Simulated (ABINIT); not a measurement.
# YSb (Fm-3m) in ABINIT: further runs

The runs below take YSb through single point, with PBEsol.

Program: ABINIT 10.8.3 (patched build). These are calculated values, not measurements. Logs are shortened: lines on timing, memory, paths and dates and some standing lists are left out, and cuts for length are marked. The log counts tension as positive stress, the text compression.

### 1 The crystal as given

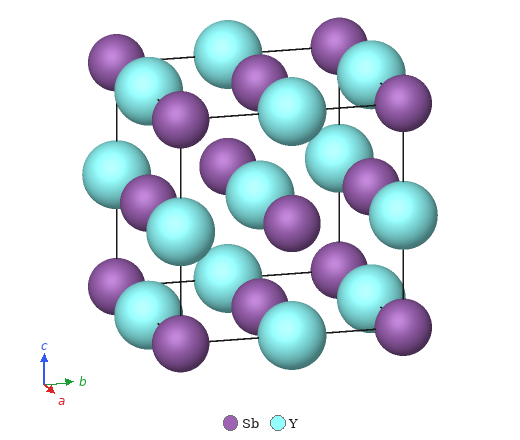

The structure, seen slightly off an axis (antimony purple, yttrium teal).

### 2 Single point, PBEsol

The input, run.abi:

```
pp_dirpath "./"
pseudos "Sb.upf, Y.upf"

acell 8.2713141937 8.2713141937 8.2713141937
rprim
     0.0000000000     0.7071067812     0.7071067812
     0.7071067812     0.0000000000     0.7071067812
     0.7071067812     0.7071067812     0.0000000000
ntypat 2
znucl 51 39
natom 2
typat 1 2
xred
     0.0000000000     0.0000000000     0.0000000000
     0.5000000000     0.5000000000     0.5000000000

ecut 36.0

kptopt 1
ngkpt 6 6 6
nshiftk 1
shiftk 0.0 0.0 0.0

ixc -116133

nband 17
occopt 3
tsmear 0.05 eV

nstep 100
tolvrs 1.0e-10

iomode 3
prtwf 0
prteig 0
prtebands 0
enunit 2
prtden 1
prtvha 1
prtvclmb 1
prtpot 1
prtelf 1
```

Potentials or basis: PseudoDojo NC SR PBEsol v0.4.1 standard.

Run with:

```
$ abinit run.abi > log 2>&1
```

run.abo:

```text
.Version 10.8.3 of ABINIT
 Symmetries : space group Fm -3 m (#225); Bravais cF (face-center cubic)
================================================================================
 Values of the parameters that define the memory need of the present run
     intxc =       0    ionmov =       0      iscf =       7    lmnmax =       6
     lnmax =       6     mgfft =      48  mpssoang =       3    mqgrid =    3001
     natom =       2  nloc_mem =       1    nspden =       1   nspinor =       1
    nsppol =       1      nsym =      48    n1xccc =    2501    ntypat =       2
    occopt =       3   xclevel =       2
       mpw =        4152          nfft =      110592          nkpt =          16
================================================================================
================================================================================

--------------------------------------------------------------------------------
------------- Echo of variables that govern the present computation ------------
--------------------------------------------------------------------------------
 -outvars: echo values of preprocessed input variables --------
            acell      8.2713141937E+00  8.2713141937E+00  8.2713141937E+00 Bohr
              amu      1.21753000E+02  8.89058500E+01
             ecut      3.60000000E+01 Hartree
           enunit           2
              ixc     -116133
         kptrlatt        6    0    0      0    6    0      0    0    6
          kptrlen      4.96278852E+01
            natom           2
            nband          17
            ngfft          48      48      48
             nkpt          16
            nstep         100
             nsym          48
           ntypat           2
           occopt           3
        prtebands           0
           prteig           0
           prtelf           1
           prtpot           1
         prtvclmb           1
           prtvha           1
            prtwf           0
            rprim      0.0000000000E+00  7.0710678120E-01  7.0710678120E-01
                       7.0710678120E-01  0.0000000000E+00  7.0710678120E-01
                       7.0710678120E-01  7.0710678120E-01  0.0000000000E+00
          spgroup         225
           tolvrs      1.00000000E-10
           tsmear      1.83746611E-03 Hartree
            typat      1  2
           xangst      0.0000000000E+00  0.0000000000E+00  0.0000000000E+00
                       3.0949999979E+00  3.0949999979E+00  3.0949999979E+00
            xcart      0.0000000000E+00  0.0000000000E+00  0.0000000000E+00
                       5.8487023558E+00  5.8487023558E+00  5.8487023558E+00
             xred      0.0000000000E+00  0.0000000000E+00  0.0000000000E+00
                       5.0000000000E-01  5.0000000000E-01  5.0000000000E-01
            znucl       51.00000   39.00000

================================================================================

 chkinp: Checking input parameters for consistency.

================================================================================
== DATASET  1 ==================================================================

--- !DatasetInfo
iteration_state: {dtset: 1, }
dimensions: {natom: 2, nkpt: 16, mband: 17, nsppol: 1, nspinor: 1, nspden: 1, mpw: 4152, }
cutoff_energies: {ecut:  36.0, pawecutdg:  -1.0, }
electrons: {nelect:   2.60000000E+01, charge:   0.00000000E+00, occopt:   3.00000000E+00, tsmear:   1.83746611E-03, }
meta: {optdriver: 0, ionmov: 0, optcell: 0, iscf: 7, paral_kgb: 0, }
...

 Real(R)+Recip(G) space primitive vectors, cartesian coordinates (Bohr,Bohr^-1):
 R(1)=  0.0000000  5.8487024  5.8487024  G(1)= -0.0854890  0.0854890  0.0854890
 R(2)=  5.8487024  0.0000000  5.8487024  G(2)=  0.0854890 -0.0854890  0.0854890
 R(3)=  5.8487024  5.8487024  0.0000000  G(3)=  0.0854890  0.0854890 -0.0854890
 Unit cell volume ucvol=  4.0013686E+02 bohr^3
 Angles (23,13,12)=  6.00000000E+01  6.00000000E+01  6.00000000E+01 degrees

 getcut: wavevector=  0.0000  0.0000  0.0000  ngfft=  48  48  48
         ecut(hartree)=     36.000   => boxcut(ratio)=   2.14857

--- Pseudopotential description ------------------------------------------------
- pspini: atom type   1  psp file is ./Sb.upf
12 -116133 2 -1 1434                          pspcod,pspxc,lmax,lloc,mmax
     nproj     2     2     2

- pspini: atom type   2  psp file is ./Y.upf
12 -116133 2 -1 1746                          pspcod,pspxc,lmax,lloc,mmax
     nproj     2     2     2

   1.16751221E+03                                ecore*ucvol(ha*bohr**3)
--------------------------------------------------------------------------------

================================================================================

--- !BeginCycle
iteration_state: {dtset: 1, }
solver: {iscf: 7, nstep: 100, nline: 4, wfoptalg: 0, }
tolerances: {tolvrs: 1.00E-10, }
...

     iter   Etot(hartree)      deltaE(h)  residm     vres2
 ETOT  1  -131.02340434586    -1.310E+02 1.084E+00 1.401E+01
 ETOT  2  -131.64836169799    -6.250E-01 2.560E-02 3.807E+01
 ETOT  3  -131.65149527489    -3.134E-03 5.351E-03 9.237E+00
 ETOT  4  -131.65243778847    -9.425E-04 3.315E-03 9.597E-03
 ETOT  5  -131.65244132947    -3.541E-06 2.383E-03 5.255E-03
 ETOT  6  -131.65244177788    -4.484E-07 1.374E-03 1.884E-04
 ETOT  7  -131.65244179957    -2.169E-08 1.989E-03 8.203E-08
 ETOT  8  -131.65244179976    -1.912E-10 9.318E-04 1.302E-07
 ETOT  9  -131.65244179979    -3.237E-11 1.247E-03 2.797E-11

 At SCF step    9       vres2   =  2.80E-11 < tolvrs=  1.00E-10 =>converged.

 Compute ELF
--------------------------------------------------------------------------------

 Compute kinetic energy density

 Compute gradient of the electron density
 Electron Localization Function (ELF) [min:0;max:1]
)     Maximum=    8.9337E-01  at reduced coord.    0.3958    0.6042    0.6042
)     Minimum=    4.2974E-07  at reduced coord.    0.5000    0.5000    0.5000
   Integrated=    1.3973E+02

--------------------------------------------------------------------------------
 End of ELF section

 Cartesian components of stress tensor (hartree/bohr^3)
  sigma(1 1)=  9.77352978E-05  sigma(3 2)=  0.00000000E+00
  sigma(2 2)=  9.77352978E-05  sigma(3 1)=  0.00000000E+00
  sigma(3 3)=  9.77352978E-05  sigma(2 1)=  0.00000000E+00

--- !ResultsGS
iteration_state: {dtset: 1, }
comment   : Summary of ground state results
lattice_vectors:
- [  0.0000000,   5.8487024,   5.8487024, ]
- [  5.8487024,   0.0000000,   5.8487024, ]
- [  5.8487024,   5.8487024,   0.0000000, ]
lattice_lengths: [   8.27131,    8.27131,    8.27131, ]
lattice_angles: [ 60.000,  60.000,  60.000, ] # degrees, (23, 13, 12)
lattice_volume:   4.0013686E+02
convergence: {deltae: -3.237E-11, res2:  2.797E-11, residm:  1.247E-03, diffor: null, }
etotal    :  -1.31652442E+02
entropy   :   0.00000000E+00
fermie    :   2.56865103E-01
cartesian_stress_tensor: # hartree/bohr^3
- [  9.77352978E-05,   0.00000000E+00,   0.00000000E+00, ]
- [  0.00000000E+00,   9.77352978E-05,   0.00000000E+00, ]
- [  0.00000000E+00,   0.00000000E+00,   9.77352978E-05, ]
pressure_GPa:  -2.8755E+00
xred      :
- [  0.0000E+00,   0.0000E+00,   0.0000E+00, Sb]
- [  5.0000E-01,   5.0000E-01,   5.0000E-01,  Y]
cartesian_forces: # hartree/bohr
- [ -0.00000000E+00,  -0.00000000E+00,  -0.00000000E+00, ]
- [ -0.00000000E+00,  -0.00000000E+00,  -0.00000000E+00, ]
force_length_stats: {min:   0.00000000E+00, max:   0.00000000E+00, mean:   0.00000000E+00, }
...

 Integrated electronic density in atomic spheres:
 ------------------------------------------------
 Atom  Sphere_radius  Integrated_density
    1        2.00000         11.25776490
    2        2.00000          7.45705690
================================================================================

 ----iterations are completed or convergence reached----

 Mean square residual over all n,k,spin=   10.940E-06; max=  12.475E-04
 reduced coordinates (array xred) for    2 atoms
       0.000000000000      0.000000000000      0.000000000000
       0.500000000000      0.500000000000      0.500000000000
 rms dE/dt=  0.0000E+00; max dE/dt=  0.0000E+00; dE/dt below (all hartree)
    1       0.000000000000      0.000000000000      0.000000000000
    2       0.000000000000      0.000000000000      0.000000000000

 cartesian coordinates (angstrom) at end:
    1      0.00000000000000     0.00000000000000     0.00000000000000
    2      3.09499999794494     3.09499999794494     3.09499999794494

 cartesian forces (hartree/bohr) at end:
    1     -0.00000000000000    -0.00000000000000    -0.00000000000000
    2     -0.00000000000000    -0.00000000000000    -0.00000000000000
 frms,max,avg= 0.0000000E+00 0.0000000E+00   0.000E+00  0.000E+00  0.000E+00 h/b

 cartesian forces (eV/Angstrom) at end:
    1     -0.00000000000000    -0.00000000000000    -0.00000000000000
    2     -0.00000000000000    -0.00000000000000    -0.00000000000000
 frms,max,avg= 0.0000000E+00 0.0000000E+00   0.000E+00  0.000E+00  0.000E+00 e/A
 length scales=  8.271314193700  8.271314193700  8.271314193700 bohr
              =  4.376990972555  4.376990972555  4.376990972555 angstroms
 Fermi (or HOMO) energy (hartree) =   0.25687   Average Vxc (hartree)=  -0.37493
 Eigenvalues (hartree) for nkpt=  16  k points:
 kpt#   1, nband= 17, wtk=  0.00463, kpt=  0.0000  0.0000  0.0000 (reduced coord)
  -1.30936   -0.76574   -0.76574   -0.76452   -0.76452   -0.76452   -0.57366   -0.57366
  -0.57366   -0.09924    0.29063    0.29063    0.29063    0.30308    0.30308    0.30324
   0.32582
      occupation numbers for kpt#   1
   2.00000    2.00000    2.00000    2.00000    2.00000    2.00000    2.00000    2.00000
   2.00000    2.00000    0.00000    0.00000    0.00000    0.00000    0.00000    0.00000
   0.00000
 prteigrs : prtvol=0 or 1, do not print more k-points.

 Fermi (or HOMO) energy (eV) =   6.98966   Average Vxc (eV)= -10.20236
 Eigenvalues (   eV  ) for nkpt=  16  k points:
 kpt#   1, nband= 17, wtk=  0.00463, kpt=  0.0000  0.0000  0.0000 (reduced coord)
 -35.62962  -20.83680  -20.83680  -20.80367  -20.80367  -20.80367  -15.61006  -15.61006
 -15.61006   -2.70039    7.90851    7.90851    7.90854    8.24729    8.24729    8.25148
   8.86603
 prteigrs : prtvol=0 or 1, do not print more k-points.

--- !EnergyTerms
iteration_state     : {dtset: 1, }
comment             : Components of total free energy in Hartree
kinetic             :  6.45531225271391E+01
hartree             :  2.91397328167004E+01
xc                  : -3.04391478359367E+01
Ewald energy        : -8.31797384813448E+01
psp_core            :  2.91778221901614E+00
local_psp           : -9.98033171868706E+01
non_local_psp       : -1.48406912395421E+01
internal            : -1.31652257180838E+02
'-kT*entropy'       : -1.84618950387684E-04
total_energy        : -1.31652441799789E+02
total_energy_eV     : -3.58244544404059E+03
band_energy         : -1.27013233451369E+01
...

 Cartesian components of stress tensor (hartree/bohr^3)
  sigma(1 1)=  9.77352978E-05  sigma(3 2)=  0.00000000E+00
  sigma(2 2)=  9.77352978E-05  sigma(3 1)=  0.00000000E+00
  sigma(3 3)=  9.77352978E-05  sigma(2 1)=  0.00000000E+00

-Cartesian components of stress tensor (GPa)         [Pressure= -2.8755E+00 GPa]
- sigma(1 1)=  2.87547174E+00  sigma(3 2)=  0.00000000E+00
- sigma(2 2)=  2.87547174E+00  sigma(3 1)=  0.00000000E+00
- sigma(3 3)=  2.87547174E+00  sigma(2 1)=  0.00000000E+00

== END DATASET(S) ==============================================================
================================================================================

 -outvars: echo values of variables after computation  --------
            acell      8.2713141937E+00  8.2713141937E+00  8.2713141937E+00 Bohr
           etotal     -1.3165244180E+02
            fcart     -0.0000000000E+00 -0.0000000000E+00 -0.0000000000E+00
                      -0.0000000000E+00 -0.0000000000E+00 -0.0000000000E+00
            rprim      0.0000000000E+00  7.0710678120E-01  7.0710678120E-01
                       7.0710678120E-01  0.0000000000E+00  7.0710678120E-01
                       7.0710678120E-01  7.0710678120E-01  0.0000000000E+00
           strten      9.7735297815E-05  9.7735297815E-05  9.7735297815E-05
                       0.0000000000E+00  0.0000000000E+00  0.0000000000E+00
           xangst      0.0000000000E+00  0.0000000000E+00  0.0000000000E+00
                       3.0949999979E+00  3.0949999979E+00  3.0949999979E+00
             xred      0.0000000000E+00  0.0000000000E+00  0.0000000000E+00
                       5.0000000000E-01  5.0000000000E-01  5.0000000000E-01
 Calculation completed.
```

Run time: 30 s. Hardware: 1 thread of Arm Neoverse V2, shared host; peak memory 0.1 GiB.

What came out:

```
Free energy                                           : -3582.4454 eV
Pressure                                              : -2.9 GPa
Band gap on the k mesh                                : none (metal or under the smearing width)
Valence electrons inside the program's atomic spheres : Sb 11.26; Y 7.46
```

Axes a, b and c in the maps are those of the conventional cell.

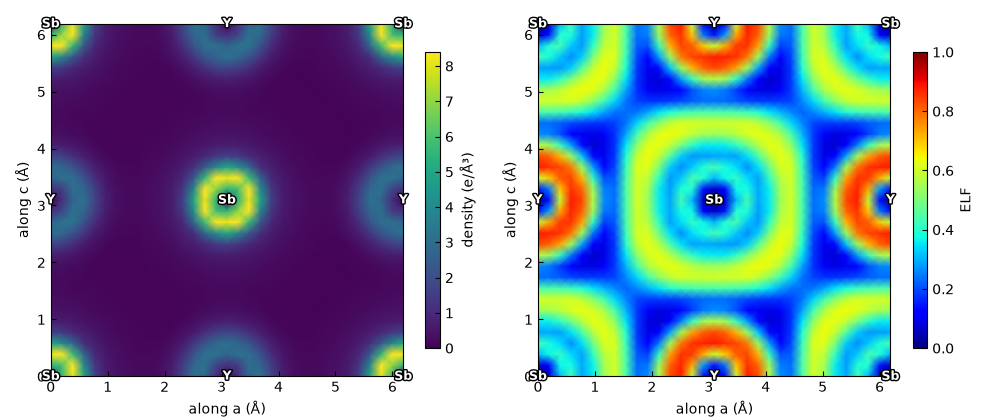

Density (left) and ELF (right) in the ac plane at y = 0.000 (fractional), which holds Sb and Y. Only atoms in the plane are labelled. Both are smooth pseudo-fields of the valence electrons: close to the nuclei they are not physical.

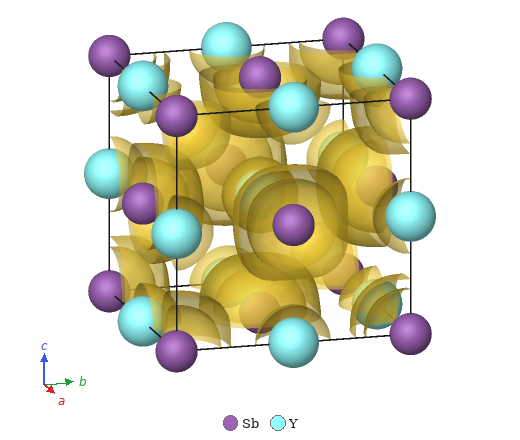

Surface of ELF = 0.55, just under the lower of the main maxima, in one cell; it is cut at the cell's faces.

The highest ELF values outside the cores: 0.64 beside Sb, off the lines to its neighbours, 1.4 Å from Sb; 0.61 on the Sb–Y line, 1.4 Å from Sb.

Spin-orbit coupling is left out, which matters for the levels of Sb.

[end of part 1 of 2]
